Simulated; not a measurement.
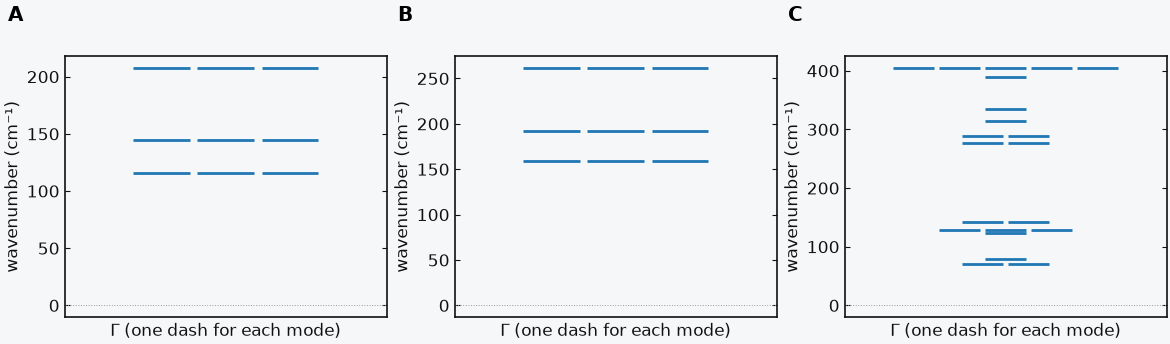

Each panel shows the zone-centre optical phonon frequencies (the three acoustic modes are left out) for one of these solids: Cu₃Pd, Pm-3m (No. 221), 12.0 Å³/atom; InP₃, R-3m (No. 166), 19.6 Å³/atom; ZnPt₃, Pm-3m (No. 221), 14.3 Å³/atom.

Calculation: harmonic phonon frequencies at the zone centre with atoms at rest in the given cell, without the long-range term of polar modes, the three translations left out, imaginary frequencies are negative; plane waves with PAW datasets, Γ-centred k mesh. Level: PBEsol, no spin polarisation.

Question: Match the panels to the solids.

Answer: A is ZnPt₃ (modes from 116.2 to 207.7 cm⁻¹); B is Cu₃Pd (modes from 158.7 to 261.7 cm⁻¹); C is InP₃ (modes from 71.0 to 408.7 cm⁻¹).

For Cu₃Pd, limits of the calculation: a known weakness of the program can leave such a cell on a higher state; metal sensitive to the k mesh.

For InP₃, limits of the calculation: metal sensitive to the k mesh.

For ZnPt₃, limits of the calculation: metal sensitive to the k mesh.

Run times: 3 timed runs behind this (PBEsol phonon) needed 1.8 to 9.9 min of wall time each, on 1 to 4 threads of Arm Neoverse V1. Launch command of the longest: `dft run input.yaml --threads 1 --pin off --max-ram 3072MiB --backend cpu --events-out ev --progress --plain --runs-dir out`. The hosts were shared with other jobs. The program was a development build.
